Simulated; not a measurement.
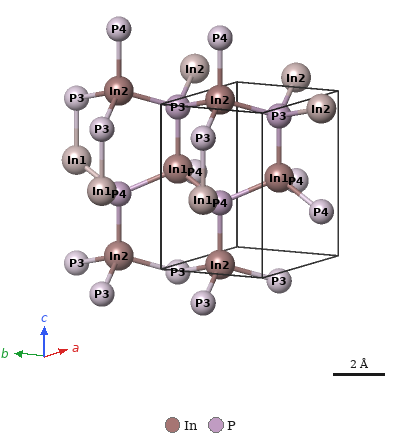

Fig. 1: The structure (ball-and-stick view of the cell of the calculation, repeated 1 × 2 × 1, seen at an oblique angle; neighbours outside the cell are drawn fainter; atoms are numbered from 1 in the order of the input).

## InP: a failed or faulty run and its cure

System: InP (P6₃mc, 4 atoms in the cell).
Method of the first run: DFT, PBEsol, plane waves, PAW, no spin polarisation.

The structure derives from a Materials Project entry. The run did not end well. The geometry comes from this level: r2SCAN. Text and figures count atoms from 1; the logs count them from 0 in places.

**Input, the first run**
```yaml
crystal:
  lattice:
    - [4.1703661302, 0.0, 0.0]
    - [-2.0851830651, 3.6116430119, 0.0]
    - [0.0, 0.0, 6.844726177]
  atoms:
    - { symbol: In, position: [0.6666666667, 0.3333333333, 0.5002426638] }
    - { symbol: In, position: [0.3333333333, 0.6666666667, 0.0002426638] }
    - { symbol: P, position: [0.6666666667, 0.3333333333, 0.8747583362] }
    - { symbol: P, position: [0.3333333333, 0.6666666667, 0.3747583362] }
kpoints:
  mp_grid: { grid: [6, 6, 4] }
hamiltonian:
  xc: pbesol
scf:
  occupations: { method: fixed }
  n_extra_bands: 5
  max_iter: 2
output:
  forces: true
  stress: true
  eigenvalues: true
```

Launched with:
```bash
dft run input.yaml --threads 4 --pin off --max-ram 4608MiB --backend cpu --events-out ev --progress --plain --runs-dir out
```

Hardware: 4 threads of Arm Neoverse N1, 112 GiB of memory available, shared host.

**Output, shortened to warnings, some set-up lines, iterations and results (the first run)**
```
Error: did not converge after 2 iterations: dr2 = 7.44e-3 (threshold 1.00e-7), under the density mixer `msr1`, which `scf.mixing.algorithm: auto` chose by the deck's other keys (type `scf.mixing.algorithm: msr1` to keep it); at k-index 0, counted from 0 in this SCF's own list of k-points, the highest band that the last eigensolve's fill by count filled, 6.695052 eV, and the lowest that it left …
Basis set: ecut = 420 eV, 1985 PW (Γ), exchange–correlation on 60×60×96 points (8 copies of the dense FFT grid, shifted against one another)
Symmetry: 12 space group operations
k-points: 21 of 144 (time reversal used)
Initial density: superposition of atomic densities (neutral atoms: chi_scale 0, normalization atom), corrected by the library's trained network
[...]
SCF iter   1: F=—  HF=-12531.711880 eV  |F-HF|=—  |Δ(HF+E_count)|=         —  Δρ=5.45e-3  dr2=4.92e-2  ethr=1.77e-3  ⟨swp⟩=9.9  Hψ=5841  notcnv=0
SCF iter   2: F=—  HF=-12531.698020 eV  |F-HF|=—  |Δ(HF+E_count)|=   1.39e-2  Δρ=2.05e-3  dr2=7.44e-3  ethr=1.37e-4  ⟨swp⟩=6.5  Hψ=3084  notcnv=0
[...]
```

What went wrong, and how is the input to be mended?

Answer. Some settings of this run were drawn to be unusual or wrong. The run did not converge: “did not converge after 2 iterations: dr2 = 7.44e-3 (threshold 1.00e-7), under the density mixer `msr1`, which `scf.mixing.algorithm: auto` chose by the deck's other keys (type `scf.mixing.algorithm: msr1` to keep it) …” Its last values aren't those of a finished run.

A run of the same system that converges differs from this input as follows (lines with − go, lines with + come):
```diff
-  max_iter: 2
```

**Output, shortened to warnings, some set-up lines, iterations and results (the second run)**
```
Basis set: ecut = 420 eV, 1985 PW (Γ), exchange–correlation on 60×60×96 points (8 copies of the dense FFT grid, shifted against one another)
Symmetry: 12 space group operations
k-points: 21 of 144 (time reversal used)
Initial density: superposition of atomic densities (neutral atoms: chi_scale 0, normalization atom), corrected by the library's trained network
[...]
SCF iter   1: F=—  HF=-12531.715418 eV  |F-HF|=—  |Δ(HF+E_count)|=         —  Δρ=5.25e-3  dr2=4.86e-2  ethr=1.77e-3  ⟨swp⟩=5.4  Hψ=2131  notcnv=0  defer=60
SCF iter   2: F=—  HF=-12531.698219 eV  |F-HF|=—  |Δ(HF+E_count)|=   1.72e-2  Δρ=2.21e-3  dr2=7.56e-3  ethr=1.35e-4  ⟨swp⟩=2.3  Hψ=779  notcnv=0  defer=61
SCF iter   3: F=—  HF=-12531.696272 eV  |F-HF|=—  |Δ(HF+E_count)|=   1.95e-3  Δρ=5.52e-4  dr2=3.86e-4  ethr=2.10e-5  ⟨swp⟩=4.0  Hψ=971  notcnv=0  defer=61
SCF iter   4: F=—  HF=-12531.696327 eV  |F-HF|=—  |Δ(HF+E_count)|=   5.59e-5  Δρ=2.25e-4  dr2=9.37e-5  ethr=1.07e-6  ⟨swp⟩=2.9  Hψ=855  notcnv=0  defer=60
SCF iter   5: F=—  HF=-12531.696395 eV  |F-HF|=—  |Δ(HF+E_count)|=   6.80e-5  Δρ=5.29e-5  dr2=4.15e-6  ethr=2.60e-7  ⟨swp⟩=2.0  Hψ=640  notcnv=0  defer=55
SCF iter   6: F=—  HF=-12531.696399 eV  |F-HF|=—  |Δ(HF+E_count)|=   3.74e-6  Δρ=9.72e-6  dr2=1.56e-7  ethr=1.15e-8  ⟨swp⟩=2.5  Hψ=858  notcnv=0  defer=55
SCF iter   7: F=-12531.696399 eV  HF=-12531.696399 eV  |F-HF|=7.53e-10  |Δ(HF+E_count)|=   2.70e-7  Δρ=3.85e-6  dr2=1.32e-8  ethr=2.78e-10  ⟨swp⟩=12.6  Hψ=3013  notcnv=0
SCF 1 converged in 7 iterations: F = -12531.696399 eV  dr2 = 1.32e-8
SCF converged after 7 iterations
Free energy (F): -12531.696399 eV
Harris-Foulkes:  -12531.696399 eV  (|F-HF|=7.53e-10)
Internal energy: -12531.696399 eV  (E = F + TS)
E sigma→0 (E₀):  -12531.696399 eV
Fermi energy:    6.643841 eV
--- Per-component energies (eV) ---
  E_band       = -116.515334
  E_kinetic    = 625.894337
  E_local      = -2831.767298  (includes V_loc(G=0)·N_el)
  E_nonlocal   = 805.465319
  E_hartree    = 1113.583952
  E_xc         = -547.606322
  E_vxc        = -319.532974  (∫ρ·V_xc dr)
  E_paw        = -9278.164404  (= ΣΔE_a)
  E_vpaw       = -623.736976  (= ΣTr[D̂ρ^β])
  E_aug_tail   = 0.000057  (compensation charges beyond the density's cutoff)
  E_ewald      = -2419.666037
  E_core_change = 0.563997  (= ΣΔE_core)
  E_smearing   = -0.000000  (= −TS)
  E_closure    = -0.000000  (closes the sum)
  Σ components = -12531.696399   (vs F -12531.696399, Δ=0.00e0)
--- Forces (eV/Å), atoms counted from 1 ---
  atom   1  In     0.00000000    -0.00000000    -0.00524366
  atom   2  In    -0.00000000     0.00000000    -0.00524366
  atom   3  P      0.00000000    -0.00000000     0.00524321
  atom   4  P      0.00000000     0.00000000     0.00524321
  max |Σ_I F_I| component: 9.13e-7 eV/Å
--- Stress (GPa, compression-positive) ---
       -0.978932       0.000000      -0.000000
       -0.000000      -0.978932      -0.000000
       -0.000000      -0.000000      -1.045068
  P = ⅓ Tr σ = -1.0010 GPa (-10.010 kbar)
```

**The two runs side by side**

| quantity | the first run | the second run |
| --- | --- | --- |
| outcome | not converged | converged |
| free energy per atom (eV) | – | −3132.9241 |
| gap on the mesh (eV) | – | 0.55 |
| pressure (GPa) | – | −1.00 |
| volume per atom (Å³) | – | 25.77 |
| largest force (eV/Å) | – | 0.005 |
| SCF iterations | – | 7 |
| irreducible k-points | – | 21 |
| plane waves at Γ | – | 1985 |
| wall time (shared host) | 2.1 s | 2.6 s |
